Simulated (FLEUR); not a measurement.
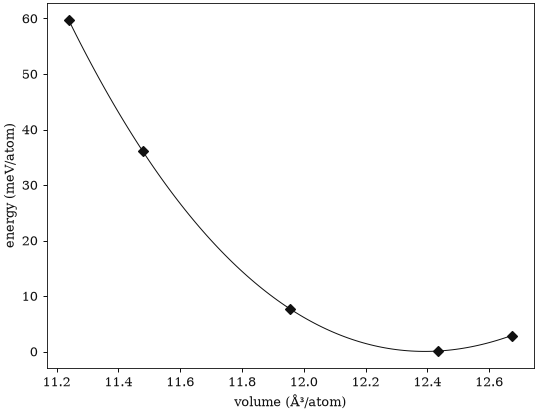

Caption: Energy against volume for AlNi, space group Pm-3m (No. 221).

A third-order Birch–Murnaghan fit gives V0 = 12.39 Å³/atom, B0 = 150 GPa and B′ = 4.4. The energy is 59.77 meV/atom at volume 11.24 Å³/atom and 2.87 meV/atom at 12.67 Å³/atom; the lowest computed point is at volume 12.43 Å³/atom (0.07 meV/atom), and no other minimum shows among the points.

How it was computed, with FLEUR MaX-R8.1 (later development tree): all-electron LAPW DFT, collinear spins; energies at scaled volumes of the given cell, shape and fractions fixed, counted from the fit's minimum, third-order Birch-Murnaghan fit. Level: RPBE, collinear spin.

- k mesh: 9×9×9
- occupations: Fermi–Dirac
- smearing width: 0.05 eV
- potentials: all electron
- program settings: basis FLAPW, kmax 4.92 1/bohr

Cell as given: a = 2.881 Å, b = 2.881 Å, c = 2.881 Å, α = 90.00°, β = 90.00°, γ = 90.00°; 2 atoms.
